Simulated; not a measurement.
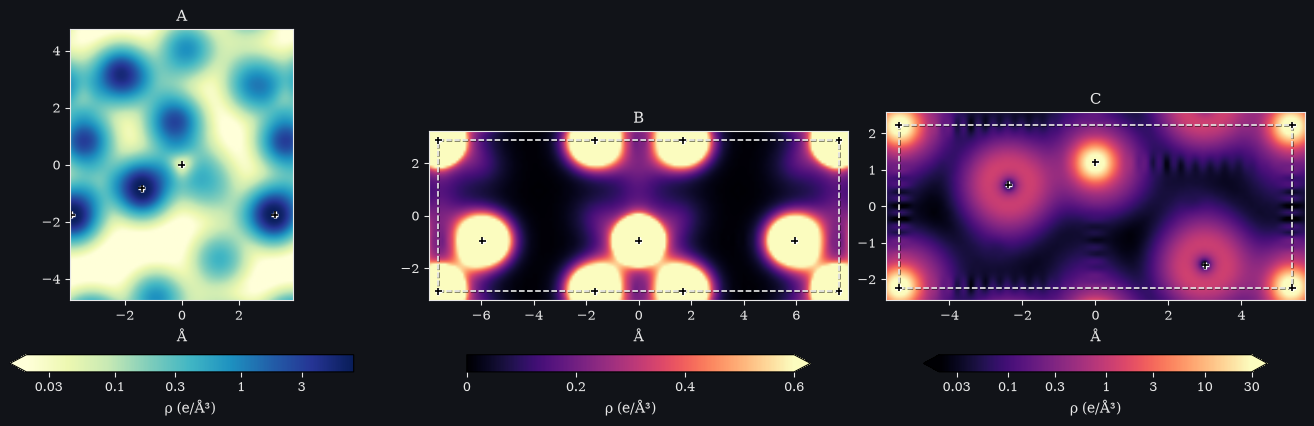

The valence pseudo-density of 3 systems, each on a plane through atoms (crosses mark nuclei in the plane).

Method: DFT PBE, scalar-relativistic, plane waves, PAW.

System 1: WSe₂, the (110) plane of the conventional cell. Space group P6₃/mmc.

```
W Se
1.0
     3.32069    0.00000    0.00000
    -1.66035    2.87581    0.00000
     0.00000    0.00000   15.25746
W Se
2 4
Direct
  0.33333 0.66667 0.25000
  0.66667 0.33333 0.75000
  0.33333 0.66667 0.64002
  0.66667 0.33333 0.14002
  0.33333 0.66667 0.85998
  0.66667 0.33333 0.35998
```

System 2: SiO₂ (amorphous cell), the (11̄0) plane of the calculation cell. 

```
Si O
1.0
     6.04607   -0.06544    0.57519
    -0.07568    6.60338    0.00087
     0.55085    0.03363    7.10261
Si O
6 12
Direct
  0.35309 0.58999 0.00969
  0.06160 0.25259 0.84545
  0.26883 0.91432 0.32116
  0.64744 0.25176 0.16107
  0.85815 0.17530 0.49877
  0.42951 0.92272 0.70168
  0.23159 0.72299 0.18754
  0.74729 0.31731 0.35286
  0.33655 0.82924 0.51812
  0.46349 0.06822 0.21250
  0.84633 0.17102 0.99745
  0.16373 0.45491 0.92934
  0.03313 0.02947 0.36817
  0.66505 0.04140 0.63167
  0.53777 0.44832 0.08065
  0.24686 0.07590 0.81582
  0.47710 0.73965 0.84055
  0.98667 0.30952 0.64119
```

System 3: GeS, the (010) plane of the conventional cell. Space group Pnma; a structure from a database of computed crystals, not necessarily the ambient phase.

```
Ge S
1.0
    10.78541    0.00000    0.00000
     0.00000    3.66482    0.00000
     0.00000    0.00000    4.45824
Ge S
4 4
Cartesian
  9.4268 0.9162 1.6251
  1.3586 2.7486 2.8331
  6.7513 2.7486 3.8542
  4.0341 0.9162 0.6040
  7.0421 0.9162 2.2406
  3.7433 2.7486 2.2177
  9.1360 2.7486 0.0115
  1.6494 0.9162 4.4468
```

Match each panel to its system.

Panel A is system 2, SiO₂: the plane holds Si and O. Si–O (1.63 Å): ρ at the midpoint is about 1.2 e/Å³. Panel B is system 1, WSe₂: the plane holds W and Se. W–Se (2.55 Å): the density is about 0.54 e/Å³ at the midpoint. Panel C is system 3, GeS: the plane holds Ge and S. Ge–S (2.46 Å): ρ is about 0.48 e/Å³ halfway.

Wall time of the runs: PBE single point (18 atoms), 29 s on 2 threads; PBE cell relaxation (2 runs, 6 to 8 atoms), 17 to 67 s each on 2 to 4 threads. They ran on various Arm Neoverse and Intel Xeon processors. Launch command of the longest: `dft run input.yaml --threads 4 --pin off --max-ram 8192MiB --backend cpu --events-out ev --progress --plain --runs-dir out`. Each time covers all that its run computed. The hosts were shared, so the times are rough. The program was a development build.
